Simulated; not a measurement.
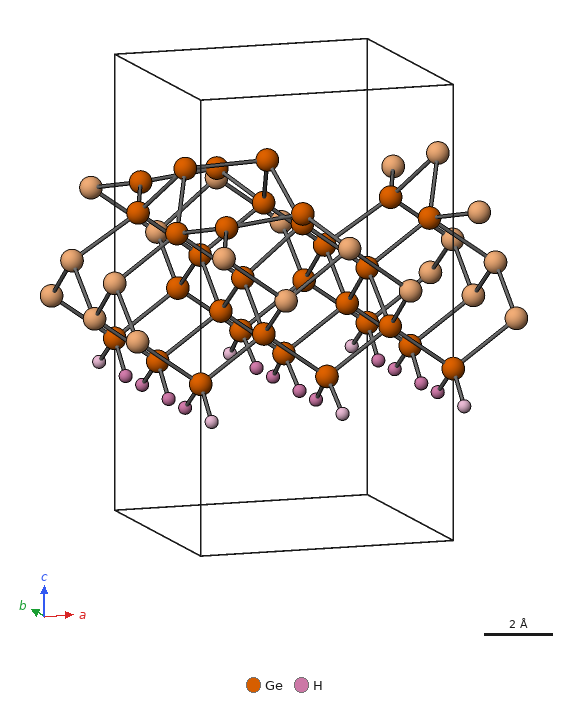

Figure 1. The structure as given in the input (ball-and-stick view of the cell of the calculation, with the vacuum cut short, seen slightly off an axis; neighbours outside the cell are drawn fainter). An atom can appear more than once, as a periodic image.

# Ge$_{5}$H$_{2}$: geometry relaxation (part 1 of 3)

Ge$_{5}$H$_{2}$ (slab, 28 atoms in the cell), computed with DFT LDA, scalar-relativistic, plane waves, PAW, no spin polarisation.

The structure derives from an entry of the Crystallography Open Database. The input holds or restrains some coordinates.

## The program's output
```
Engine: dft, x86_64-unknown-linux-gnu
Pseudopotentials: kind: paw
Pseudopotential: Ge, paw, valence charge 14, recommended cutoff 420 eV (normal), Ge.paw
Pseudopotential: H, paw, valence charge 1, recommended cutoff 420 eV (normal), H.paw
Functional definition: SPW92
  exchange = slater_x
  correlation = pw_c
Crystal: 28 atoms, lattice volume = 1224.896 Å³
Basis set: ecut = 420 eV, 23905 PW (Γ)
Bands: 173, of which v1, the nominal top of the filled ones, is band 144 counted from 1 (143 counted from 0)
Symmetry: 2 space group operations
Space group: Pm (ITA 6), of the structure as read, at distance tolerance 1.1e-4 Å
k-points: 4 of 9 (time reversal used)
Non-local potential: Ge, projectors of the file, l = 0: 2, l = 1: 2, l = 2: 3, l = 3: 1
Non-local potential: H, projectors of the file, l = 0: 2, l = 1: 1
PAW form: soft (Blöchl's): semilocal exchange-correlation on the pseudo side does not see the compensation charge
PAW frozen core: Ge, regenerated for the run's functional, and the local potential with it (the file was generated under x = pbe(κ = 0.804, μ = 0.2195149727645171), c = pbe(β = 0.06672455060314922))
PAW one-centre angular grid: Ge, 590 points (default); XC on 64 Gauss nodes
PAW one-centre angular grid: H, 110 points (default); XC on 64 Gauss nodes
Initial density: superposition of atomic densities (neutral atoms: chi_scale 0, normalization atom), corrected by the library's trained network
Initial wavefunctions: pseudopotential atomic-orbital guess
Functional: x = slater, c = lda
SCF iter   1: F=—  HF=-84431.656363 eV  |F-HF|=—  |Δ(HF+E_count)|=         —  Δρ=5.09e-3  dr2=7.19e-1  ethr=1.77e-3  p=-0.104 e·Å  D=-1.54e-2 V/Å  ΔV_dip=0.30 eV  dr2_dipole=8.54e-2  V_vac-E_F(+/−)=5.10/4.80 eV  ⟨swp⟩=6.0  Hψ=2524  notcnv=0  defer=36
efield: sawtooth ramp at fractional position 0.8615 (placed from the atoms, in the widest stretch of the axis that holds none; the zero of the levels goes with the place), width 0.0400; the density the first Hamiltonian is built on has a dipole p = -0.104 e·Å; the dipole correction subtracts the counter field D = -1.54e-2 V/Å, which shifts the + side's vacuum level by +0.30 eV against the − side's; the planar-averaged density in the ramp window peaks in size at 4.6e-5 e/Å³
preconditioner: auto → LDOS  [metal: Δε(μ)=0.025 eV  Ē_g=21.811 eV  σ=0.050 eV  W_gap=0.27  n_scr=200 (ndim 8)  ℏωp=18.0 eV  f_vac=0.571  D(μ)=14.31/eV (n_scr^D=56)  β→1.0]
SCF iter   2: F=—  HF=-84431.561249 eV  |F-HF|=—  |Δ(HF+E_count)|=   9.51e-2  Δρ=2.47e-3  dr2=2.15e-1  ethr=2.49e-4  p=-0.152 e·Å  D=-2.24e-2 V/Å  ΔV_dip=0.43 eV  dr2_dipole=3.89e-2  V_vac-E_F(+/−)=5.01/4.58 eV  ⟨swp⟩=3.0  Hψ=990  notcnv=0  defer=94
SCF iter   3: F=—  HF=-84431.524631 eV  |F-HF|=—  |Δ(HF+E_count)|=   3.66e-2  Δρ=1.29e-3  dr2=1.55e-1  ethr=7.46e-5  p=-0.093 e·Å  D=-1.38e-2 V/Å  ΔV_dip=0.27 eV  dr2_dipole=4.18e-2  V_vac-E_F(+/−)=4.99/4.73 eV  ⟨swp⟩=4.0  Hψ=1333  notcnv=0  defer=94
SCF iter   4: F=—  HF=-84431.513627 eV  |F-HF|=—  |Δ(HF+E_count)|=   1.10e-2  Δρ=9.96e-4  dr2=8.01e-2  ethr=5.38e-5  p=-0.078 e·Å  D=-1.15e-2 V/Å  ΔV_dip=0.22 eV  dr2_dipole=1.85e-2  V_vac-E_F(+/−)=4.97/4.75 eV  ⟨swp⟩=2.0  Hψ=735  notcnv=0  defer=94
SCF iter   5: F=—  HF=-84431.506680 eV  |F-HF|=—  |Δ(HF+E_count)|=   6.95e-3  Δρ=6.77e-4  dr2=2.91e-2  ethr=2.78e-5  p=-0.061 e·Å  D=-9.01e-3 V/Å  ΔV_dip=0.17 eV  dr2_dipole=5.72e-3  V_vac-E_F(+/−)=4.93/4.75 eV  ⟨swp⟩=2.0  Hψ=878  notcnv=0  defer=94
SCF iter   6: F=—  HF=-84431.503091 eV  |F-HF|=—  |Δ(HF+E_count)|=   3.59e-3  Δρ=4.15e-4  dr2=8.62e-3  ethr=1.01e-5  p=-0.043 e·Å  D=-6.38e-3 V/Å  ΔV_dip=0.12 eV  dr2_dipole=4.71e-4  V_vac-E_F(+/−)=4.90/4.78 eV  ⟨swp⟩=2.0  Hψ=977  notcnv=0  defer=94
SCF iter   7: F=—  HF=-84431.502595 eV  |F-HF|=—  |Δ(HF+E_count)|=   4.96e-4  Δρ=2.83e-4  dr2=3.80e-3  ethr=2.99e-6  p=-0.039 e·Å  D=-5.72e-3 V/Å  ΔV_dip=0.11 eV  dr2_dipole=3.61e-6  V_vac-E_F(+/−)=4.90/4.79 eV  ⟨swp⟩=2.0  Hψ=696  notcnv=0  defer=94
SCF iter   8: F=—  HF=-84431.502226 eV  |F-HF|=—  |Δ(HF+E_count)|=   3.69e-4  Δρ=1.82e-4  dr2=1.39e-3  ethr=1.32e-6  p=-0.041 e·Å  D=-6.06e-3 V/Å  ΔV_dip=0.12 eV  dr2_dipole=4.00e-6  V_vac-E_F(+/−)=4.91/4.79 eV  ⟨swp⟩=1.8  Hψ=687  notcnv=0  defer=94
SCF iter   9: F=—  HF=-84431.502044 eV  |F-HF|=—  |Δ(HF+E_count)|=   1.82e-4  Δρ=9.79e-5  dr2=3.38e-4  ethr=4.82e-7  p=-0.044 e·Å  D=-6.53e-3 V/Å  ΔV_dip=0.13 eV  dr2_dipole=8.26e-7  V_vac-E_F(+/−)=4.92/4.79 eV  ⟨swp⟩=2.0  Hψ=685  notcnv=0  defer=94
SCF iter  10: F=—  HF=-84431.502006 eV  |F-HF|=—  |Δ(HF+E_count)|=   3.76e-5  Δρ=5.67e-5  dr2=9.43e-5  ethr=1.17e-7  p=-0.045 e·Å  D=-6.68e-3 V/Å  ΔV_dip=0.13 eV  dr2_dipole=1.00e-6  V_vac-E_F(+/−)=4.92/4.79 eV  ⟨swp⟩=2.0  Hψ=924  notcnv=0  defer=94
SCF iter  11: F=—  HF=-84431.501996 eV  |F-HF|=—  |Δ(HF+E_count)|=   1.06e-5  Δρ=3.29e-5  dr2=3.88e-5  ethr=3.28e-8  p=-0.045 e·Å  D=-6.60e-3 V/Å  ΔV_dip=0.13 eV  dr2_dipole=1.54e-8  V_vac-E_F(+/−)=4.92/4.79 eV  ⟨swp⟩=2.0  Hψ=1046  notcnv=0  defer=94
SCF iter  12: F=-84431.501984 eV  HF=-84431.501990 eV  |F-HF|=6.82e-6  |Δ(HF+E_count)|=   5.10e-6  Δρ=1.78e-5  dr2=1.05e-5  ethr=7.81e-9  p=-0.044 e·Å  D=-6.48e-3 V/Å  ΔV_dip=0.13 eV  dr2_dipole=1.96e-8  V_vac-E_F(+/−)=4.92/4.79 eV  ⟨swp⟩=19.8  Hψ=6889  notcnv=0
SCF 1 converged in 12 iterations: F = -84431.501984 eV  dr2 = 1.05e-5
  greatest PAW one-centre occupation: 0.998 electrons in one spin orbital (limit 2), on the Ge atom at site 16 (counted from 0), in its partial waves of l = 2
relax step   1: F+E_penalty+E_count = -84431.50198366 eV  Δ(F+E_penalty+E_count) = +0.000e0 eV  max|allowed force component| = 5.745e-1 eV/Å  Δτ_max = 0.0000 Å  (12 SCF iters, dr2 threshold 2.25e-5 eV, accepted)
Initial density: handed on by an earlier stage of this run
Initial wavefunctions: those handed on with the density
iter 1 solved again at ethr=1.09e-5 eV; its pass at ethr=3.10e-3 eV (dr2=3.13e-2 eV) is discarded
SCF iter   1: F=—  HF=-84431.569159 eV  |F-HF|=—  |Δ(HF+E_count)|=         —  Δρ=1.39e-3  dr2=3.29e-2  ethr=1.09e-5  p=-0.044 e·Å  D=-6.48e-3 V/Å  ΔV_dip=0.13 eV  dr2_dipole=7.61e-4  V_vac-E_F(+/−)=4.95/4.83 eV  ⟨swp⟩=2.0  Hψ=1827  notcnv=0  defer=94
efield: sawtooth ramp at fractional position 0.8615 (handed on by an earlier solve), width 0.0400; the density the first Hamiltonian is built on has a dipole p = -0.044 e·Å; the dipole correction subtracts the counter field D = -6.48e-3 V/Å, which shifts the + side's vacuum level by +0.13 eV against the − side's; the planar-averaged density in the ramp window peaks in size at 4.6e-6 e/Å³
preconditioner: auto → LDOS  [metal: Δε(μ)=0.012 eV  Ē_g=21.793 eV  σ=0.050 eV  W_gap=0.14  n_scr=200 (ndim 8)  ℏωp=18.0 eV  f_vac=0.569  D(μ)=15.68/eV (n_scr^D=72)  β→1.0]
SCF iter   2: F=—  HF=-84431.565077 eV  |F-HF|=—  |Δ(HF+E_count)|=   4.08e-3  Δρ=5.92e-4  dr2=9.72e-3  ethr=1.09e-5  p=-0.042 e·Å  D=-6.25e-3 V/Å  ΔV_dip=0.12 eV  dr2_dipole=3.02e-6  V_vac-E_F(+/−)=4.94/4.82 eV  ⟨swp⟩=2.0  Hψ=1184  notcnv=0  defer=94
SCF iter   3: F=—  HF=-84431.564663 eV  |F-HF|=—  |Δ(HF+E_count)|=   4.13e-4  Δρ=4.29e-4  dr2=8.73e-3  ethr=3.38e-6  p=-0.039 e·Å  D=-5.81e-3 V/Å  ΔV_dip=0.11 eV  dr2_dipole=4.15e-4  V_vac-E_F(+/−)=4.94/4.83 eV  ⟨swp⟩=2.0  Hψ=1176  notcnv=0  defer=94
SCF iter   4: F=—  HF=-84431.563950 eV  |F-HF|=—  |Δ(HF+E_count)|=   7.13e-4  Δρ=3.13e-4  dr2=4.41e-3  ethr=3.03e-6  p=-0.039 e·Å  D=-5.74e-3 V/Å  ΔV_dip=0.11 eV  dr2_dipole=2.69e-4  V_vac-E_F(+/−)=4.94/4.83 eV  ⟨swp⟩=2.0  Hψ=698  notcnv=0  defer=94
SCF iter   5: F=—  HF=-84431.563622 eV  |F-HF|=—  |Δ(HF+E_count)|=   3.28e-4  Δρ=1.89e-4  dr2=1.71e-3  ethr=1.53e-6  p=-0.039 e·Å  D=-5.83e-3 V/Å  ΔV_dip=0.11 eV  dr2_dipole=1.37e-4  V_vac-E_F(+/−)=4.94/4.83 eV  ⟨swp⟩=2.0  Hψ=738  notcnv=0  defer=94
SCF iter   6: F=—  HF=-84431.563307 eV  |F-HF|=—  |Δ(HF+E_count)|=   3.15e-4  Δρ=6.93e-5  dr2=2.89e-4  ethr=5.92e-7  p=-0.040 e·Å  D=-5.97e-3 V/Å  ΔV_dip=0.12 eV  dr2_dipole=8.03e-5  V_vac-E_F(+/−)=4.94/4.83 eV  ⟨swp⟩=2.0  Hψ=921  notcnv=0  defer=94
SCF iter   7: F=—  HF=-84431.563278 eV  |F-HF|=—  |Δ(HF+E_count)|=   2.85e-5  Δρ=3.33e-5  dr2=6.63e-5  ethr=1.00e-7  p=-0.042 e·Å  D=-6.19e-3 V/Å  ΔV_dip=0.12 eV  dr2_dipole=2.00e-5  V_vac-E_F(+/−)=4.94/4.82 eV  ⟨swp⟩=2.0  Hψ=941  notcnv=0  defer=94
SCF iter   8: F=—  HF=-84431.563272 eV  |F-HF|=—  |Δ(HF+E_count)|=   6.15e-6  Δρ=1.90e-5  dr2=2.11e-5  ethr=2.30e-8  p=-0.043 e·Å  D=-6.32e-3 V/Å  ΔV_dip=0.12 eV  dr2_dipole=5.02e-6  V_vac-E_F(+/−)=4.95/4.82 eV  ⟨swp⟩=2.0  Hψ=892  notcnv=0  defer=94
SCF iter   9: F=-84431.563262 eV  HF=-84431.563271 eV  |F-HF|=8.55e-6  |Δ(HF+E_count)|=   1.26e-6  Δρ=1.19e-5  dr2=8.54e-6  ethr=7.16e-9  p=-0.043 e·Å  D=-6.36e-3 V/Å  ΔV_dip=0.12 eV  dr2_dipole=1.46e-6  V_vac-E_F(+/−)=4.95/4.82 eV  ⟨swp⟩=19.8  Hψ=6730  notcnv=0
SCF 2 converged in 9 iterations: F = -84431.563262 eV  dr2 = 8.54e-6
relax step   2: F+E_penalty+E_count = -84431.56326247 eV  Δ(F+E_penalty+E_count) = -6.128e-2 eV  max|allowed force component| = 5.278e-2 eV/Å  Δτ_max = 0.0920 Å  (9 SCF iters, dr2 threshold 2.06e-5 eV, accepted)
SCF iter   1: F=—  HF=-84431.566024 eV  |F-HF|=—  |Δ(HF+E_count)|=         —  Δρ=3.33e-4  dr2=1.50e-3  ethr=5.96e-6  p=-0.043 e·Å  D=-6.36e-3 V/Å  ΔV_dip=0.12 eV  dr2_dipole=1.68e-5  V_vac-E_F(+/−)=4.94/4.82 eV  ⟨swp⟩=2.0  Hψ=1026  notcnv=0  defer=94
efield: sawtooth ramp at fractional position 0.8615 (handed on by an earlier solve), width 0.0400; the density the first Hamiltonian is built on has a dipole p = -0.043 e·Å; the dipole correction subtracts the counter field D = -6.36e-3 V/Å, which shifts the + side's vacuum level by +0.12 eV against the − side's; the planar-averaged density in the ramp window peaks in size at 4.9e-6 e/Å³
preconditioner: auto → LDOS  [metal: Δε(μ)=0.015 eV  Ē_g=21.782 eV  σ=0.050 eV  W_gap=0.17  n_scr=200 (ndim 8)  ℏωp=18.0 eV  f_vac=0.569  D(μ)=15.22/eV (n_scr^D=64)  β→1.0]
SCF iter   2: F=—  HF=-84431.565796 eV  |F-HF|=—  |Δ(HF+E_count)|=   2.29e-4  Δρ=1.28e-4  dr2=4.19e-4  ethr=5.20e-7  p=-0.042 e·Å  D=-6.22e-3 V/Å  ΔV_dip=0.12 eV  dr2_dipole=3.25e-6  V_vac-E_F(+/−)=4.94/4.82 eV  ⟨swp⟩=2.0  Hψ=1090  notcnv=0  defer=94
SCF iter   3: F=—  HF=-84431.565740 eV  |F-HF|=—  |Δ(HF+E_count)|=   5.54e-5  Δρ=6.85e-5  dr2=1.78e-4  ethr=1.46e-7  p=-0.042 e·Å  D=-6.16e-3 V/Å  ΔV_dip=0.12 eV  dr2_dipole=3.44e-7  V_vac-E_F(+/−)=4.94/4.82 eV  ⟨swp⟩=2.0  Hψ=1076  notcnv=0  defer=94
SCF iter   4: F=—  HF=-84431.565729 eV  |F-HF|=—  |Δ(HF+E_count)|=   1.08e-5  Δρ=4.54e-5  dr2=7.80e-5  ethr=6.19e-8  p=-0.042 e·Å  D=-6.15e-3 V/Å  ΔV_dip=0.12 eV  dr2_dipole=7.74e-7  V_vac-E_F(+/−)=4.94/4.82 eV  ⟨swp⟩=2.0  Hψ=892  notcnv=0  defer=94
SCF iter   5: F=—  HF=-84431.565951 eV  |F-HF|=—  |Δ(HF+E_count)|=   2.21e-4  Δρ=2.96e-5  dr2=3.15e-5  ethr=2.71e-8  p=-0.041 e·Å  D=-6.12e-3 V/Å  ΔV_dip=0.12 eV  dr2_dipole=3.34e-8  V_vac-E_F(+/−)=4.94/4.82 eV  ⟨swp⟩=2.0  Hψ=892  notcnv=0  defer=94
SCF iter   6: F=—  HF=-84431.565946 eV  |F-HF|=—  |Δ(HF+E_count)|=   4.44e-6  Δρ=1.55e-5  dr2=8.28e-6  ethr=1.10e-8  p=-0.041 e·Å  D=-6.10e-3 V/Å  ΔV_dip=0.12 eV  dr2_dipole=2.25e-7  V_vac-E_F(+/−)=4.94/4.82 eV  ⟨swp⟩=2.0  Hψ=892  notcnv=0  defer=94
SCF iter   7: F=—  HF=-84431.565946 eV  |F-HF|=—  |Δ(HF+E_count)|=   6.09e-7  Δρ=9.29e-6  dr2=3.69e-6  ethr=2.87e-9  p=-0.041 e·Å  D=-6.12e-3 V/Å  ΔV_dip=0.12 eV  dr2_dipole=3.86e-7  V_vac-E_F(+/−)=4.94/4.82 eV  ⟨swp⟩=2.0  Hψ=741  notcnv=0  defer=94
SCF iter   8: F=—  HF=-84431.565945 eV  |F-HF|=—  |Δ(HF+E_count)|=   1.80e-7  Δρ=5.57e-6  dr2=1.65e-6  ethr=1.28e-9  p=-0.042 e·Å  D=-6.13e-3 V/Å  ΔV_dip=0.12 eV  dr2_dipole=2.01e-7  V_vac-E_F(+/−)=4.94/4.82 eV  ⟨swp⟩=2.0  Hψ=724  notcnv=0  defer=94
SCF iter   9: F=—  HF=-84431.565945 eV  |F-HF|=—  |Δ(HF+E_count)|=   1.02e-7  Δρ=3.75e-6  dr2=9.72e-7  ethr=5.72e-10  p=-0.042 e·Å  D=-6.14e-3 V/Å  ΔV_dip=0.12 eV  dr2_dipole=1.33e-7  V_vac-E_F(+/−)=4.94/4.82 eV  ⟨swp⟩=2.0  Hψ=885  notcnv=0  defer=94
SCF iter  10: F=—  HF=-84431.565945 eV  |F-HF|=—  |Δ(HF+E_count)|=   1.04e-7  Δρ=2.08e-6  dr2=2.74e-7  ethr=3.37e-10  p=-0.042 e·Å  D=-6.15e-3 V/Å  ΔV_dip=0.12 eV  dr2_dipole=3.25e-8  V_vac-E_F(+/−)=4.94/4.82 eV  ⟨swp⟩=2.0  Hψ=675  notcnv=0  defer=94
SCF iter  11: F=-84431.565945 eV  HF=-84431.565945 eV  |F-HF|=3.27e-8  |Δ(HF+E_count)|=   2.52e-8  Δρ=1.01e-6  dr2=4.54e-8  ethr=3.47e-11  p=-0.042 e·Å  D=-6.15e-3 V/Å  ΔV_dip=0.12 eV  dr2_dipole=5.37e-9  V_vac-E_F(+/−)=4.94/4.82 eV  ⟨swp⟩=13.8  Hψ=4691  notcnv=0
SCF 3 converged in 11 iterations: F = -84431.565945 eV  dr2 = 4.54e-8
relax step   3: F+E_penalty+E_count = -84431.56594511 eV  Δ(F+E_penalty+E_count) = -2.683e-3 eV  max|allowed force component| = 1.849e-2 eV/Å  Δτ_max = 0.0187 Å  (11 SCF iters, accepted)
```

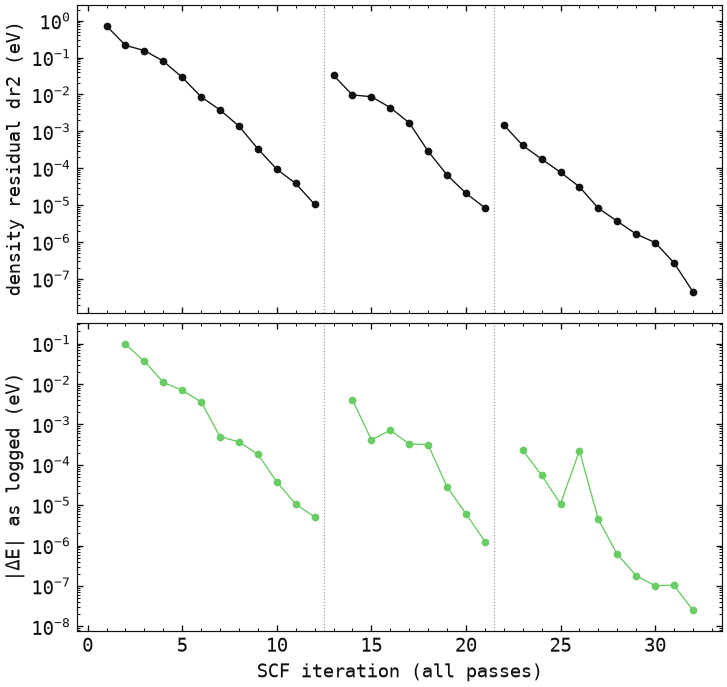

Figure 2. Convergence of the self-consistent field: density residual dr2 and size of the energy change against the SCF iteration. The dotted lines part the SCF passes of the relaxation: geometry steps, rejected trials and re-solves on a re-selected basis. The passes take 12, 9 and 11 iterations.

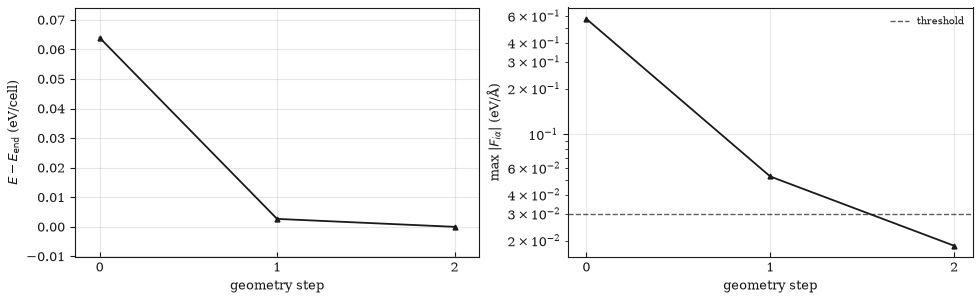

Figure 3. Progress of the restrained relaxation, step by step (the first geometry is step 0 here and step 1 in the log).

The LDA relaxation behind this (28 atoms in its input) needed 57 s of wall time on 4 threads of Intel Xeon 6975P-C (Granite Rapids), with a peak memory of 3.4 GiB. The command was `dft run input.yaml --threads 4 --pin off --max-ram 12288MiB --backend cpu --events-out ev --progress --plain --runs-dir out`. The host was shared with other jobs. The program was a development build.
